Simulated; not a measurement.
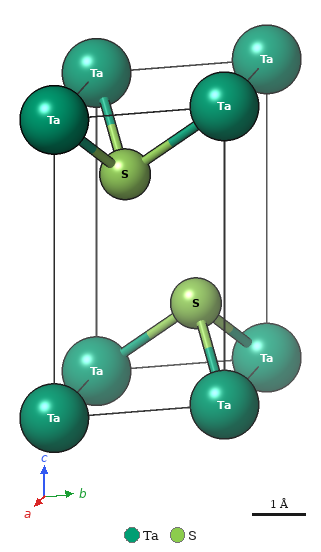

Reference structure: crystalline TaS2 (set up in P-3m1). Style: ball-and-stick. Shown: the cell of the calculation, slightly off an axis.

The calculation used an electronic-structure code, DFT, PBEsol, all-electron PAW with datasets made for the crystal, scalar-relativistic. Settings: plane-wave cutoff 420 eV; k-point mesh 8 × 8 × 4; occupations fermi dirac; smearing width 0.02 eV; no spin polarisation.

Change: All lengths are scaled by −2.0 % (volume −6.0 %), the atoms keeping their fractional coordinates. No relaxation follows.

Input
```yaml
crystal:
  lattice:
    - [3.2816155415, 0.0, 0.0]
    - [-1.6408077708, 2.8419624244, 0.0]
    - [0.0, 0.0, 5.7403745971]
  atoms:
    - { symbol: Ta, position: [0.0, 0.0, 0.0] }
    - { symbol: S, position: [0.3333333333, 0.6666666667, 0.25] }
    - { symbol: S, position: [0.6666666667, 0.3333333333, 0.75] }
kpoints:
  mp_grid: { grid: [8, 8, 4] }
scf:
  occupations: { method: fermi_dirac, width: 0.02 }
hamiltonian:
  xc: pbesol
  pseudopotentials: { kind: all_electron, datasets: crystal }
output:
  forces: true
  stress: true
  eigenvalues: true
  efg: { contact_densities: true }
```

Run as
```bash
dft run input.yaml --threads 1 --pin off --max-ram 4096MiB --backend cpu --events-out ev --progress --plain --runs-dir out
```

Predict the response.

Answer. Energy change: +65.5 meV per atom. Pressure: 4.3 GPa before, 14.7 GPa after. The principal stresses (compression positive) are 18.2 GPa along c and 12.9 GPa across it. The largest forces, 2.1 eV/Å, act on S2 and S3; on S2 it points along +c. Some distances before and after: S–Ta 2.426 → 2.377 Å. The space group stays P-3m1 (No. 164).

Drawn alike, the variant:

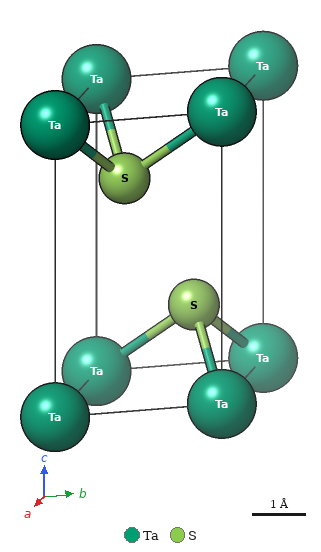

Limits of the set-up: without a dispersion correction the spacing of layers or molecules that only dispersion holds together is unreliable.

Run times: of two timed runs behind this (inputs of 3 atoms), the shorter needed 7.9 s of wall time and the longer 16 s, on one thread of Intel Xeon 6975P-C (Granite Rapids). The hosts were shared, and the program was a development build.
